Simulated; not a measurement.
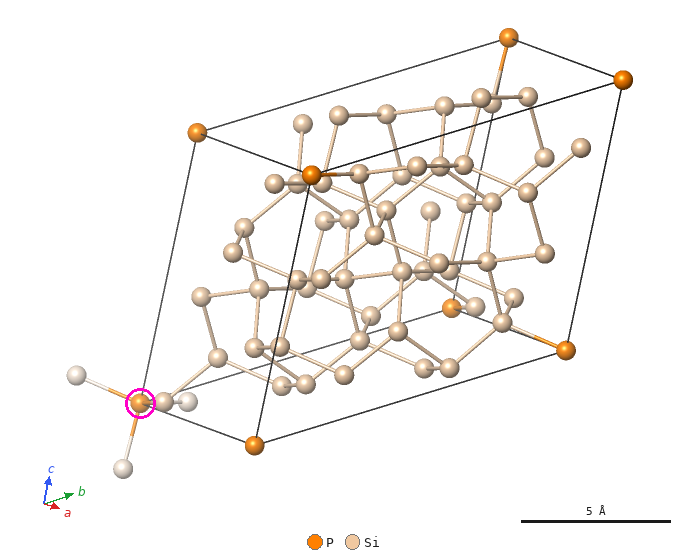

View slightly off an axis, drawn as a ball-and-stick model. Lines trace the edges of the cell (the run's own, in a reduced setting). The neighbours of the ringed atom that lie outside the box are added in fainter colours.

The bonds drawn are P–Si up to 2.53 Å, Si–Si up to 2.58 Å (cut-off distances).

The composition is Si47P.

> What is the topology of the bonding, in broad terms?

The bonds build a three-dimensional framework.

> Name the atom inside the ring and give its neighbours.

It is the only phosphorus atom in the cell, bonded to four Si in a distorted tetrahedral arrangement at about 2.3 to 2.4 Å.

Starting structure: a structure as deposited in the Crystallography Open Database, repeated into a supercell with a point defect put in. The atoms were relaxed in a fixed cell with the program, DFT, PBE, plane-wave PAW, scalar-relativistic.

The run behind this (48 atoms in its input) took 3.4 min (wall time) on one thread of Intel Xeon Platinum 8559C (Emerald Rapids). The host was shared with other jobs. The program was a development build.
